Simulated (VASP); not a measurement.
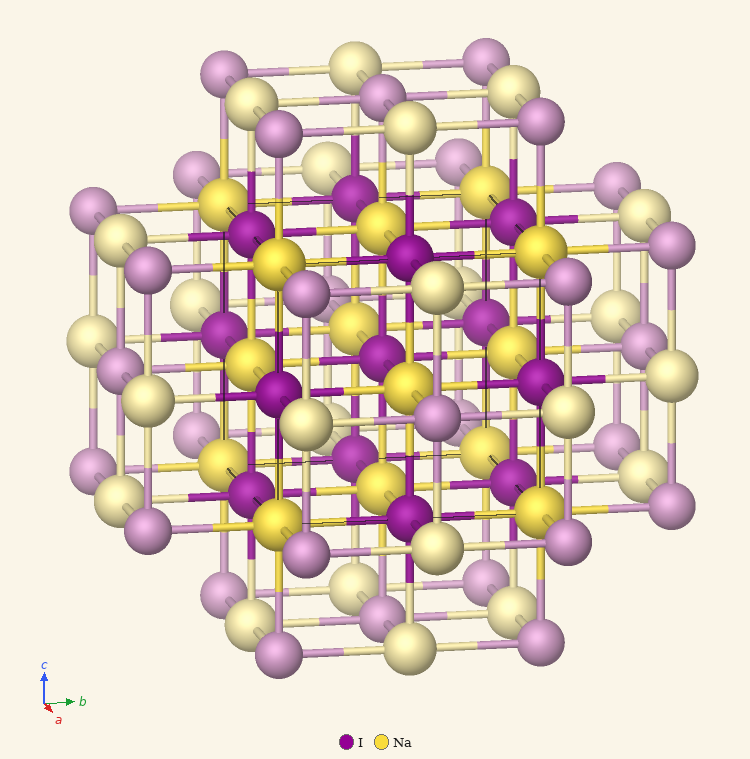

NaI, rock salt (NaCl type), space group Fm-3m (No. 225), a = 6.473 Å, b = 6.473 Å, c = 6.473 Å, α = 90.00°, β = 90.00°, γ = 90.00°. View slightly off an axis, drawn as a ball-and-stick model. One conventional unit cell is framed, with atoms on its boundary repeated. Bonded neighbours in the next cells are drawn too, in fainter colours. This one geometry was run with eight functionals. The cell is a structure as deposited in the Crystallography Open Database.

Alike in all runs: VASP 6.6.1; cutoff 520 eV; k mesh 7 × 7 × 7 on the run's cell of 2 atoms; occupations fermi-dirac, width 0.05 eV; no spin polarisation; no spin-orbit coupling. LDA runs use LDA potentials, the others PBE ones.

| level | pressure (GPa) | gap (eV) |
| --- | --- | --- |
| BLYP | ? | ? |
| rSCAN | -0.2 | 4.34 |
| r2SCAN | -0.3 | 4.44 |
| RPBE | 1.6 | 3.90 |
| PW91 | 0.4 | 3.66 |
| SCAN | -0.4 | 4.38 |
| LDA | -1.6 | 3.35 |
| LAK | -0.1 | 4.55 |

> What does BLYP give?

Pressure 1.4 GPa; gap 3.73 eV. That is between PW91 and RPBE in pressure.

> Order the levels by the equilibrium volume that these pressures point to, smallest first.

LDA (-1.6 GPa), SCAN (-0.4 GPa), r2SCAN (-0.3 GPa), rSCAN (-0.2 GPa), LAK (-0.1 GPa), PW91 (0.4 GPa), BLYP (1.4 GPa), RPBE (1.6 GPa). A higher pressure at one volume points to a larger equilibrium volume, as long as the bulk moduli are alike; rows a few tenths of a GPa apart can't be told apart.

Gaps are the least found on the k-mesh or band path.

Caveat: rows whose functional differs from that of their potentials carry a shift in pressure and volume, which can reorder them; spin-orbit coupling is left out, which shifts the gaps of compounds of heavy elements.

Time and hardware: 8 timed runs behind this (inputs of 2 atoms) needed 35 s to 3.5 min of wall time each (median 2.1 min), on one MPI rank of various AMD EPYC and Intel Xeon processors. Of these: RPBE band structure, 35 s; PW91 band structure, 57 s; BLYP band structure, 97 s; r2SCAN band structure, 2.5 min; SCAN band structure, 3.4 min; rSCAN band structure, 3.5 min. Launch command: `mpirun -np 1 vasp_std > vasp.out`. The times give a sense of scale, and aren't a controlled comparison. The hosts were shared with other jobs, which can slow a run.
